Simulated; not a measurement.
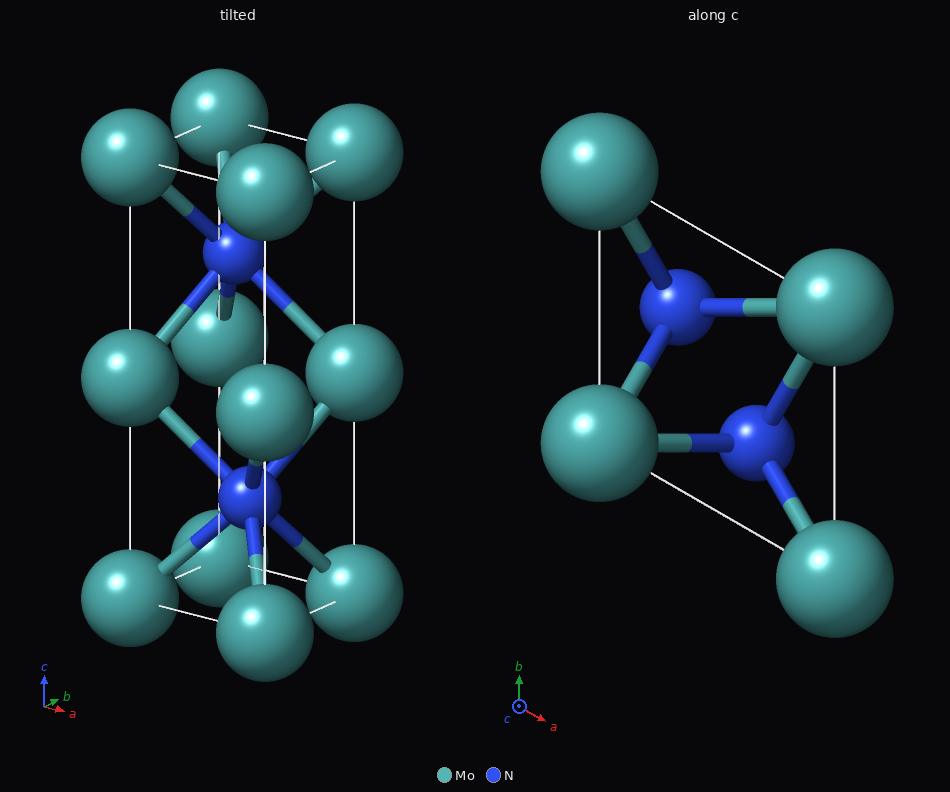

Drawn in the ball-and-stick manner and seen slightly off an axis and along the c axis. Atoms at the boundary of the conventional unit cell (the box) are drawn once for each face, edge or corner they touch. Cell: a = 2.86 Å, b = 2.86 Å, c = 5.68 Å, α = 90.00°, β = 90.00°, γ = 120.00°.

Its origin is a structure listed in the Materials Project. Earlier steps of the study may have refined or changed the cell and positions. It went into a calculation with the program.

> In words:

The solid is MoN. It belongs to space group P6_3/mmc (No. 194) and has a primitive hexagonal lattice. This arrangement goes by the name nickel arsenide (NiAs) type. The cell comprises 2 formula units: 2 Mo, 2 N. The Mo atoms are each bonded to six N in a distorted octahedral arrangement at about 2.2 Å. N bonds to six Mo in a trigonal prismatic arrangement at about 2.2 Å. Some metal-metal contacts may not be counted. The bonds build a three-dimensional framework.

All computed values are from DFT PBE, scalar-relativistic, plane waves, PAW. Settings: cutoff 420 eV, an 18×18×8 grid in reciprocal space, Gaussian smearing of 0.1 eV, no spin polarisation.

> Metal or not?

No gap: in this calculation bands cross the Fermi level.

> What net charge does each kind of atom have (Bader)?

Mo +1.42 e; N -1.42 e.

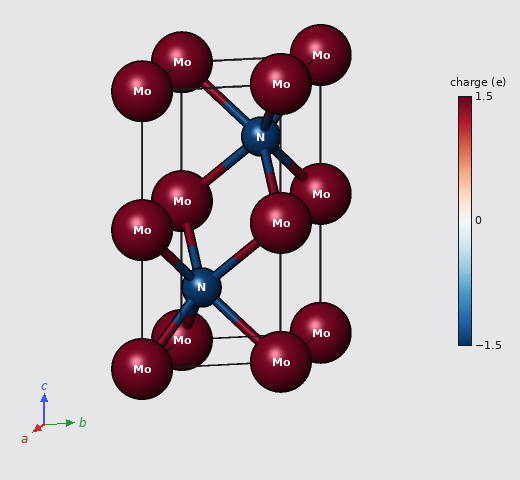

The atoms coloured by those charges. The run's cell of 4 atoms is drawn.

> Is the structure relaxed at this level of theory?

Yes. All forces vanish to within 0.01 eV/Å. The pressure is 0.0 GPa, close to zero.

The PBE single point behind this (4 atoms in its input) took 33 s of wall time on one thread of Intel Xeon 6975P-C (Granite Rapids). The command was `dft run input.yaml --threads 1 --pin off --max-ram 2560MiB --backend cpu --events-out ev --progress --plain --runs-dir out`. The host was shared with other jobs. The program was a development build.
